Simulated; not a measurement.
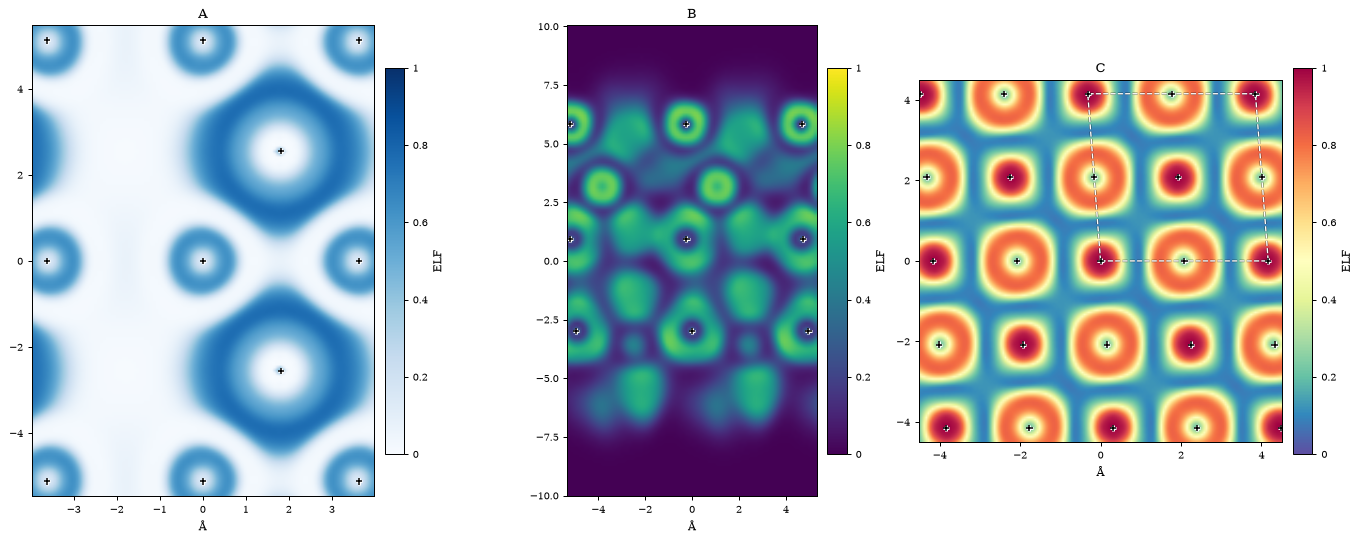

The ELF of 3 systems, each on a plane through atoms (crosses mark nuclei in the plane).

Computed with an electronic-structure code, DFT PBEsol, scalar-relativistic, plane waves, PAW.

System 1: NbAs2 (slab), the (11̄0) plane of the calculation cell, a cut from vacuum to vacuum. Not relaxed (largest force 1.5 eV/Å).

```
CELL_PARAMETERS angstrom
3.36132 0.00000 0.00000
-1.68066 4.66652 0.00000
0.00000 0.00000 26.67599
ATOMIC_POSITIONS crystal
As 0.55658 0.07650 0.28115
As 0.29733 0.55799 0.29551
Nb 0.70816 0.37965 0.36561
As 0.99223 0.94779 0.38781
As 0.27030 0.50393 0.44275
Nb 0.55437 0.07207 0.46495
As 0.96520 0.89374 0.53505
As 0.70595 0.37523 0.54941
Nb 0.11678 0.19689 0.61951
As 0.40085 0.76503 0.64171
As 0.67892 0.32118 0.69665
Nb 0.96299 0.88931 0.71885
```

System 2: CoO, the (010) plane of the calculation cell. Space group R-3m; a cell that goes back to a database of computed crystals (as listed there, or changed since), not necessarily the ambient phase; spin-polarised.

```
CELL_PARAMETERS angstrom
-3.05612 -1.76445 2.21474
3.05612 -1.76445 2.21474
0.00000 3.52890 2.21474
ATOMIC_POSITIONS crystal
Co 0.00000 0.00000 0.00000
Co 0.50000 0.50000 0.00000
Co 0.50000 0.00000 0.50000
Co 0.00000 0.50000 0.50000
O 0.50000 0.50000 0.50000
O 0.00000 0.00000 0.50000
O 0.00000 0.50000 0.00000
O 0.50000 0.00000 0.00000
```

System 3: Na2Te, the (101) plane of the conventional cell. Space group Fm-3m.

```
CELL_PARAMETERS angstrom
7.24551 0.00000 0.00000
0.00000 7.24551 0.00000
0.00000 0.00000 7.24551
ATOMIC_POSITIONS crystal
Na 0.25000 0.25000 0.25000
Na 0.75000 0.75000 0.25000
Na 0.75000 0.25000 0.75000
Na 0.25000 0.75000 0.75000
Na 0.75000 0.25000 0.25000
Na 0.25000 0.75000 0.25000
Na 0.25000 0.25000 0.75000
Na 0.75000 0.75000 0.75000
Te 0.00000 0.00000 0.00000
Te 0.50000 0.50000 0.00000
Te 0.50000 0.00000 0.50000
Te 0.00000 0.50000 0.50000
```

Which map belongs to which system?

Panel A is system 3, Na2Te: the plane holds Na and Te. Na–Te (3.14 Å): the ELF peaks at about 0.75 in the valence shell of Te, 1.4 Å from its nucleus, and is about 0.70 at the midpoint. Panel B is system 1, NbAs2: the plane holds As and Nb. Panel C is system 2, CoO: the plane holds Co and O. Co–O (2.08 Å): the ELF peaks at about 0.80 in the valence shell of O, 0.6 Å from its nucleus, and is about 0.15 at the midpoint: no localised pair shows between them.

Wall-clock times: PBEsol cell relaxation (3 atoms), 10 s on one thread; PBEsol single point (2 runs, 8 to 12 atoms), 86 s to 2.1 min each on 1 to 2 threads. They ran on various AMD EPYC and Arm Neoverse processors. Launch command of the longest: `dft run input.yaml --threads 1 --pin off --max-ram 2560MiB --backend cpu --events-out ev --progress --plain --runs-dir out`. Each time covers all that its run computed. The hosts were shared with other jobs. The program was a development build.
